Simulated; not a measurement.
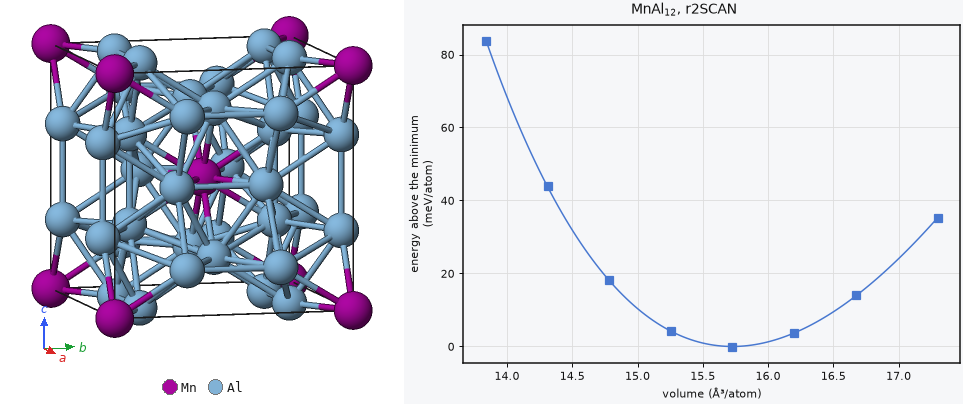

Plotted: energy above the minimum against volume for MnAl₁₂, space group Im-3 (No. 204). The conventional cell is drawn beside the plot.

The given structure:
```xyz
13
Lattice="-3.7111 3.7111 3.7111 3.7111 -3.7111 3.7111 3.7111 3.7111 -3.7111" Properties=species:S:1:pos:R:3 pbc="T T T"
Mn    0.0000    0.0000    0.0000
Al    2.3312    3.7111   -1.4534
Al    1.3799    0.0000    5.1645
Al    2.3312    3.7111    1.4534
Al    1.3799    0.0000    2.2577
Al    3.7111   -1.4534    2.3312
Al    0.0000    5.1645    1.3799
Al    3.7111    1.4534    2.3312
Al    0.0000    2.2577    1.3799
Al   -1.4534    2.3312    3.7111
Al    5.1645    1.3799    0.0000
Al    1.4534    2.3312    3.7111
Al    2.2577    1.3799    0.0000
```

How it was computed, with an electronic-structure code: third-order Birch-Murnaghan fit to density functional energies at scaled volumes of the given relaxed cell, shape and atoms relaxed at each volume; energies count from the fitted minimum; plane waves with PAW datasets, Γ-centred k mesh. Level: r2SCAN, collinear spin.

```json
{"setting": "wave cutoff", "value": "500 eV"}
{"setting": "k mesh", "value": "8×8×8"}
{"setting": "occupations", "value": "Gaussian"}
{"setting": "smearing width", "value": "0.1 eV"}
```

From this curve and the settings, what does the calculation give for the pressure and largest moment at the same points?

The pressure falls from 16.24 GPa at volume 13.839 Å³/atom to −6.35 GPa at 17.299 Å³/atom, and changes sign near 15.72 Å³/atom. The largest moment rises from 0.00 μB at volume 13.839 Å³/atom to 1.85 μB at 17.299 Å³/atom; the moment is lost at 13.839 Å³/atom, 14.311 Å³/atom and 14.782 Å³/atom.

```json
{"volume (Å³/atom)": "13.839", "pressure (GPa)": "16.24", "largest moment (μB)": "0.00"}
{"volume (Å³/atom)": "14.311", "pressure (GPa)": "11.05", "largest moment (μB)": "0.00"}
{"volume (Å³/atom)": "14.782", "pressure (GPa)": "6.64", "largest moment (μB)": "0.00"}
{"volume (Å³/atom)": "15.254", "pressure (GPa)": "3.03", "largest moment (μB)": "0.51"}
{"volume (Å³/atom)": "15.726", "pressure (GPa)": "-0.01", "largest moment (μB)": "0.78"}
{"volume (Å³/atom)": "16.198", "pressure (GPa)": "-2.48", "largest moment (μB)": "1.07"}
{"volume (Å³/atom)": "16.670", "pressure (GPa)": "-4.38", "largest moment (μB)": "1.43"}
{"volume (Å³/atom)": "17.299", "pressure (GPa)": "-6.35", "largest moment (μB)": "1.85"}
```

Keep in mind: starting moments lost; state may not be the lowest.

Wall times with 13 atoms in the input, where recorded: r2SCAN relaxation (7 runs), 70 to 92 s each; r2SCAN cell relaxation, 1.8 min. They ran on 4 threads of virtual AMD Turin (Zen 5). Launch command: `dft run input.yaml --threads 4 --pin off --max-ram 10240MiB --backend cpu --events-out ev --progress --plain --runs-dir out`. Each time covers all that its run computed. The hosts were shared, so the times are rough. The program was a development build.
